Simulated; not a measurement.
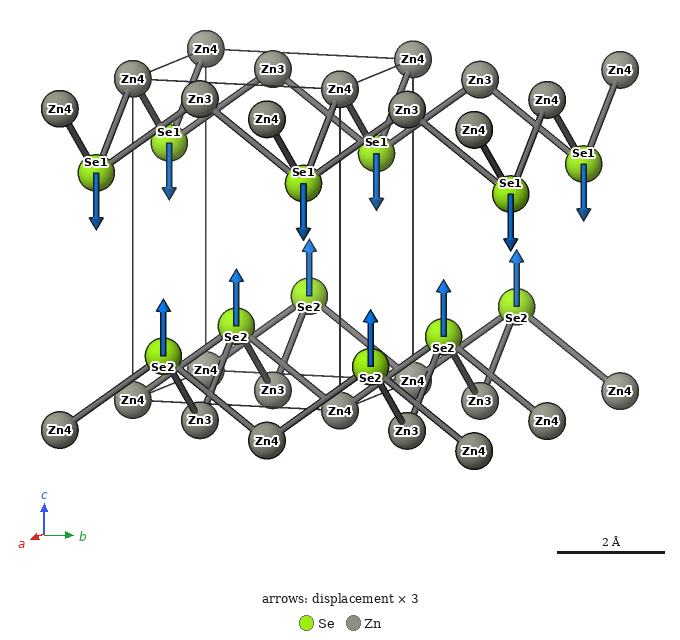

A relaxation of a crystal of ZnSe (set up in P4/nmm). The starting structure is drawn; blue arrows show the displacements (the part carried along by the change of the cell is left out), 3 times their true length.

Style: ball-and-stick. Shown: the cell of the calculation, repeated 2 × 2 × 1 with one cell outlined, slightly off an axis.

The run lets cell and atoms move.

Method: Kohn-Sham DFT of a periodic cell, LDA, built-in PAW.

The input:
```yaml
crystal:
  lattice:
    - [4.107702, 0.0, 0.0]
    - [0.0, 4.107702, 0.0]
    - [0.0, 0.0, 6.07035]
  atoms:
    - { symbol: Se, position: [0.5, 0.0, 0.75372] }
    - { symbol: Se, position: [0.0, 0.5, 0.24628] }
    - { symbol: Zn, position: [0.5, 0.5, 0.0] }
    - { symbol: Zn, position: [0.0, 0.0, 0.0] }
hamiltonian:
  xc: lda
  pseudopotentials: { kind: paw }
kpoints:
  mp_grid: { grid: [5, 5, 4] }
scf:
  occupations: { method: fermi_dirac, width: 0.05 }
output:
  forces: true
  stress: true
  eigenvalues: true
relax:
  f_tol: 0.01
  max_steps: 40
  cell: { stress_tol: 0.05, p_target: 20.0 }
```

Command:
```bash
dft run input.yaml --threads 2 --pin off --max-ram 5632MiB --backend cpu --events-out ev --progress --plain --runs-dir out
```

### Which element moves most?

Selenium: up to 0.37 Å, against 0.00 Å for zinc.

### Describe the change and its energy.

After 10 accepted moves (11 points after the start) the energy has risen by 178 meV per atom. With the target pressure of 20 GPa, the enthalpy E + pV changes by −1072 meV per atom. Largest force component: 0.63 eV/Å at the start, 0.00031 eV/Å at the end. Pressure: −4.68 GPa at the start and 19.98 GPa at the end. At 1 point the geometry stayed and the basis and grid were re-selected for the new cell (energy shift of 1.3 meV per atom at most each time). The largest moves relative to the cell, 0.37 Å, are those of Se1 and Se2. Se2 goes along +c. Zn stays in place. The drawn cell changes as follows: a = b 4.108 → 3.938 Å (−4.1 %), c 6.070 → 4.022 Å (−33.7 %); the volume changes by −39.1 %. Some distances before and after: Se1–Se2 4.234 → 3.076 Å, Se1–Zn3 2.540 → 2.391 Å. Among the angles between lasting bonds that change: Se1–Zn3–Se1 107.9° → 110.8°, Zn3–Se2–Zn3 107.9° → 110.8°. The space group stays P4/nmm (No. 129).

Limits of the set-up: without a dispersion correction the spacing of layers or molecules that only dispersion holds together is unreliable.

Timing: the LDA cell relaxation behind this (4 atoms in its input) took 10 s of wall time on 2 threads of AMD EPYC 9R45 (Zen 5), with a peak memory of 0.47 GiB. The host was shared, so the time is rough. The program was a development build.
